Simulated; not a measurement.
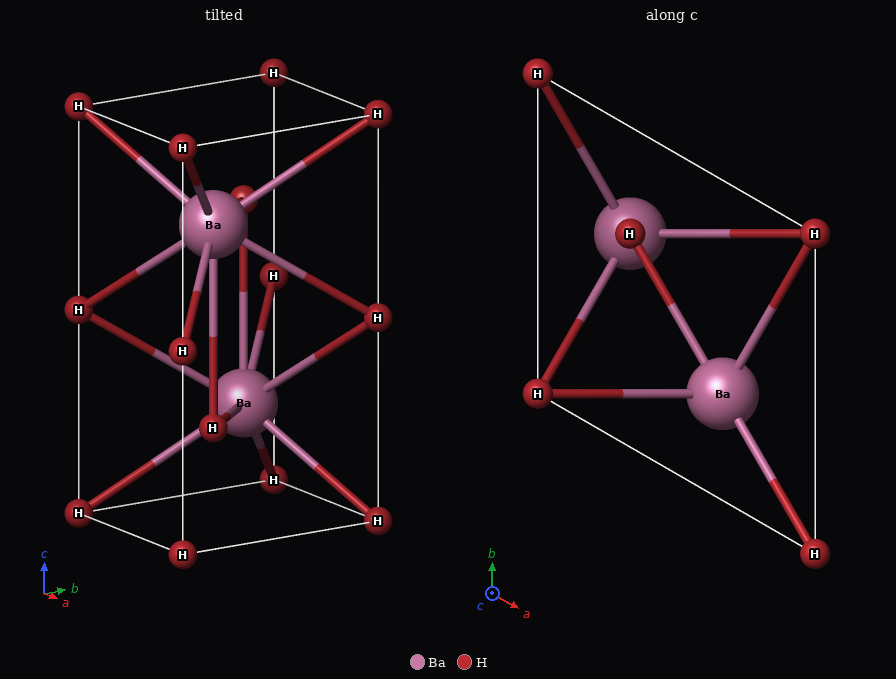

A ball-and-stick rendering, viewed slightly off an axis and along the c axis. The lines enclose the conventional unit cell; boundary atoms appear with their images.

BaH2, Ni₂In type, space group P6_3/mmc (No. 194), a = 4.437 Å, b = 4.437 Å, c = 6.003 Å, α = 90.00°, β = 90.00°, γ = 120.00°. Provenance: a structure listed in the Materials Project. Earlier steps of the study may have refined or changed the cell and positions. A calculation with the program used it as input.

This one geometry was computed with an electronic-structure code (DFT, plane waves, PAW) at six levels of theory: PBE with spin-orbit coupling, r2SCAN, PBE0, Hartree-Fock, PBE and dielectric-dependent PBE0 (fraction 1/eps_inf of PBE). It was relaxed beforehand with r2SCAN.

Which level gives the highest pressure at this volume, and what does that say about its equilibrium volume?

Highest: Hartree-Fock (5.0 GPa), which points to the largest equilibrium volume. Lowest, with the smallest volume: PBE with spin-orbit coupling (0.1 GPa), r2SCAN (0.0 GPa), PBE0 (-0.2 GPa), PBE (0.1 GPa) and dielectric-dependent PBE0 (fraction 1/eps_inf of PBE) (-0.1 GPa). Levels within 0.5 GPa of each other can't be told apart.

How does the band gap change with the level of theory?

PBE with spin-orbit coupling: a gap of 1.79 eV, indirect; PBE: a gap of 1.80 eV, indirect; r2SCAN: a gap of 2.28 eV, indirect; dielectric-dependent PBE0 (fraction 1/eps_inf of PBE): a gap of 3.03 eV, indirect; PBE0: a gap of 3.34 eV, indirect; Hartree-Fock: a gap of 9.18 eV, indirect.

Collect the results in a table.

| level | cutoff (eV) | k-mesh of the run's cell | gap (eV) | pressure (GPa) |
| --- | --- | --- | --- | --- |
| PBE with spin-orbit coupling | 420 | 6×6×4 | 1.79 | 0.1 |
| r2SCAN | 500 | 6×6×4 | 2.28 | 0.0 |
| PBE0 | 420 | 6×6×4 | 3.34 | -0.2 |
| Hartree-Fock | 420 | 6×6×4 | 9.18 | 5.0 |
| PBE | 420 | 6×6×4 | 1.80 | 0.1 |
| dielectric-dependent PBE0 (fraction 1/eps_inf of PBE) | 420 | 6×6×4 | 3.03 | -0.1 |

Gaps are taken on the k-mesh, the band path or extra points of each run.

Timing: 6 timed runs behind this (inputs of 6 atoms) took 9.1 s to 7.3 min of wall time each (median 2.9 min), on 4 threads of Intel Xeon at 2.5 GHz (Skylake/Cascade Lake). Among them: PBE band structure, 9.1 s; r2SCAN single point, 13 s; PBE0 single point, 5.5 min. Launch command: `dft run input.yaml --threads 4 --pin off --max-ram 7372MiB --backend cpu --events-out ev --progress --plain --runs-dir out`. Each time covers all that its run computed. The hosts were shared with other jobs. The program was a development build.
